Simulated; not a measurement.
Input

```
crystal:
  lattice:
    - [3.1218205062, 0.0, 0.0]
    - [0.0, 3.1218205062, 0.0]
    - [0.0, 0.0, 8.4449834362]
  atoms:
    - { symbol: Al, position: [0.5, 0.5, 0.1590940351] }
    - { symbol: Al, position: [0.0, 0.0, 0.3409059649] }
    - { symbol: Al, position: [0.0, 0.0, 0.6590940351] }
    - { symbol: Al, position: [0.5, 0.5, 0.8409059649] }
    - { symbol: Ru, position: [0.0, 0.0, 0.0] }
    - { symbol: Ru, position: [0.5, 0.5, 0.5] }
basis:
  ecutwfc: 500
kpoints:
  mp_grid: { grid: [12, 12, 4] }
hamiltonian:
  xc: r2scan
scf:
  occupations: { method: gaussian, width: 0.1 }
output:
  forces: true
  stress: true
  eigenvalues: true
  write_density: true
  write_potential: true
  elf: true
  volumetric_format: npy
```

Run with:

```sh
dft run input.yaml --threads 1 --pin off --max-ram 2560MiB --backend cpu --events-out ev --progress --plain --runs-dir out
```

Below, planes, directions and counts refer to the conventional cell (a = 3.12 Å, b = 3.12 Å, c = 8.44 Å, α = 90.00°, β = 90.00°, γ = 90.00°).

Space group I4/mmm; a cell that goes back to a database of computed crystals (as listed there, or changed since), not necessarily the ambient phase; computed without spin polarisation.

These are results of DFT r2SCAN, scalar-relativistic, plane waves, PAW, not measurements.

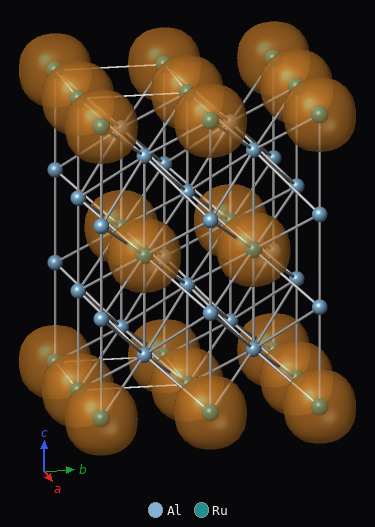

Al$_{2}$Ru. Isosurface of the valence charge density (pseudo) at 0.6 e/Å³ (orange), seen slightly off an axis. Sticks mark near contacts.

The density is the valence pseudo-density of a PAW calculation; it isn't the true density close to the nuclei.

### What does this surface tell about the bonding?

At this value the density breaks into separate islands; it holds about 60 % of the electrons treated as valence (semicore included). It bridges none of the near contacts. It is pinched off along the sampled Al–Ru (2.58 Å), Al–Al (2.69 Å) and Al–Ru (2.88 Å) contacts. On the grid the lowest density along these lines, outside the cores, is 0.27 e/Å³ (Al–Ru, 2.58 Å), 0.23 e/Å³ (Al–Al, 2.69 Å) and 0.27 e/Å³ (Al–Ru, 2.88 Å).

### Does the calculation make it a metal, or give it a gap?

It is metallic or semimetallic at this level of theory: no gap opens.

Time and hardware: a run of the r2SCAN single point behind this (6 atoms in its input) took 28 s on one thread of Intel Xeon Platinum 8375C (Ice Lake), with a peak memory of 0.66 GiB. The host was shared, and the program was a development build.
